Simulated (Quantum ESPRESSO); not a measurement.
System: ZrSe₂ (space group P-3m1).

Method: plane-wave DFT, no spin polarisation; energies at scaled volumes of the given cell, shape and fractions fixed, counted from the fit's minimum, third-order Birch-Murnaghan fit (Quantum ESPRESSO 7.5). All runs: no spin polarisation.

- k mesh: 8×8×5
- occupations: Fermi–Dirac
- smearing width: 0.05 eV

Settings that differ: PBEsol: density cutoff 4680 eV, wave cutoff 1170 eV, potentials PseudoDojo-0.4.1-SR-PBEsol-standard; PBE: density cutoff 5990 eV, wave cutoff 748 eV, potentials SSSP-1.3-efficiency-PBE.

What does the calculation give for the pressure against volume, with one curve for each functional? The cases: PBEsol; PBE.

The fitted equilibrium volumes, smallest first, are PBEsol 25.403, PBE 26.418 Å³/atom. The fitted bulk moduli, smallest first, are PBE 74.9, PBEsol 81.4 GPa. For PBEsol, the pressure falls from 4.20 GPa at volume 24.24 Å³/atom to −5.13 GPa at 27.33 Å³/atom, and changes sign near 25.41 Å³/atom. For PBE, the pressure falls from 7.68 GPa at volume 24.24 Å³/atom to −2.39 GPa at 27.33 Å³/atom, and changes sign near 26.42 Å³/atom.

PBEsol:
```tsv
volume (Å³/atom)	pressure (GPa)
24.24	4.20
24.75	2.22
25.27	0.43
25.78	-1.18
26.30	-2.64
26.82	-3.95
27.33	-5.13
```

PBE:
```tsv
volume (Å³/atom)	pressure (GPa)
24.24	7.68
24.75	5.56
25.27	3.64
25.78	1.90
26.30	0.32
26.82	-1.10
27.33	-2.39
```

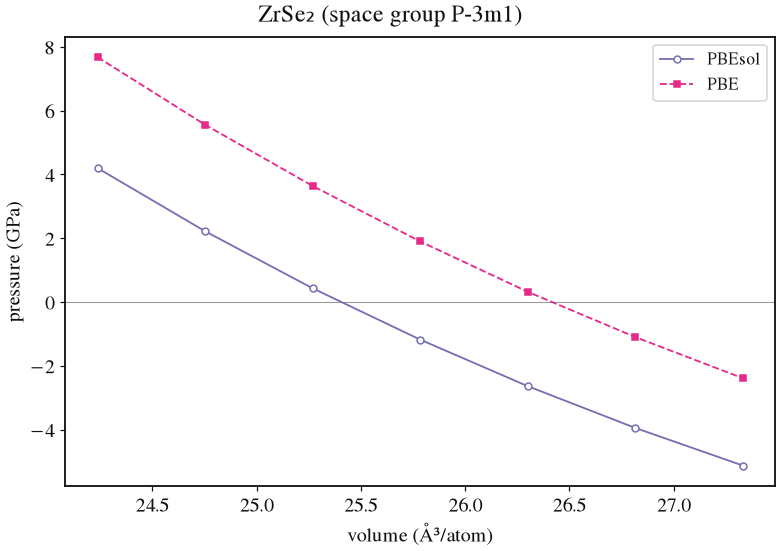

Limits of the calculation: the atomic fractions, and in a volume scan the shape, are frozen while scaling, which makes layered, chain and framework solids too stiff.

Wall time of the runs with 3 atoms in the input: PBE single point (7 runs), 46 to 54 s each; PBEsol single point (7 runs), 2.4 to 2.8 min each; PBE equation of state, 5.8 min; PBEsol equation of state, 18 min. They ran on one thread of Arm Neoverse V1 or Intel Xeon Platinum 8375C (Ice Lake). Launch command: `OMP_NUM_THREADS=1 pw.x -in pw.in > pw.out`. The times give a sense of scale, and aren't a controlled comparison. The hosts were shared, so the times are rough.
